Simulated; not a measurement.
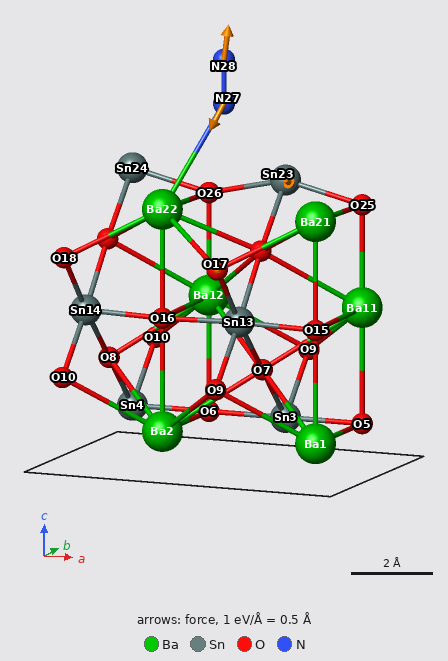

Starting geometry of a slab of composition Ba3Sn3NO7 (cut from the Pm-3m phase) with the computed forces as orange arrows. A ball-and-stick model of the cell of the calculation, outlined in the plane, without the vacuum (origin shifted), seen slightly off an axis.

Case: N2 put at a hollow Ba-Sn site. The slab is the (1 1 0) face of BaSnO3 with N2 on it. 10 atoms are held fixed.

Level of theory: DFT PBEsol, scalar-relativistic, plane waves, PAW. Set-up: plane-wave cutoff 420 eV; k-point mesh 4 × 5 × 1; occupations gaussian; smearing width 0.05 eV; no spin polarisation; dipole correction; atoms relaxed in a fixed cell; force threshold 0.03 eV/Å; at most 70 steps.

What follows when this structure is relaxed?

Answer. It isn't relaxed: the largest force vector, on an N atom, is 1.78 eV/Å. The final displacements have little in common with the starting forces (cosine between the two patterns 0.20). The largest move is that of an N atom, 1.38 Å at 66° to the normal (+c side). Largest moves by element: N 1.38 Å, O 0.27 Å, Ba 0.05 Å, Sn 0.02 Å. The cell doesn't change. Among the contacts that change: Ba–O 2.916 → 3.222 Å, Ba–O 2.916 → 2.612 Å, Ba–O 3.003 → 2.896 Å, Ba–O 2.718 → 2.816 Å. Among the angles between lasting bonds that change: Ba–N–N 144.3° → 177.0°, Ba–O–Sn 89.6° → 82.4°, Ba–O–Sn 89.6° → 96.6°. After 23 accepted moves (25 points after the start) the energy has fallen by 0.323 eV per cell of the calculation. Largest force component left free by the constraints: 1.8 eV/Å at the start, 0.018 eV/Å at the end. The line search rejected the trial step at point 7 of the run, counted from 0. 1 step only repeated the SCF at the same geometry. The forces were under the threshold at step 17 (counted from 0), but the run went on from there.

Limits of the set-up: the periodic images lie only 5.8 Å apart, so the values are limited by the cell's size.

Timing: the PBEsol relaxation behind this (28 atoms in its input) needed 41 min of wall time on 4 threads of Arm Neoverse V2, with a peak memory of 4.7 GiB. Launch command: `dft run input.yaml --threads 4 --pin off --max-ram 10240MiB --backend cpu --events-out ev --progress --plain --runs-dir out`. The host was shared, so the time is rough. The program was a development build.
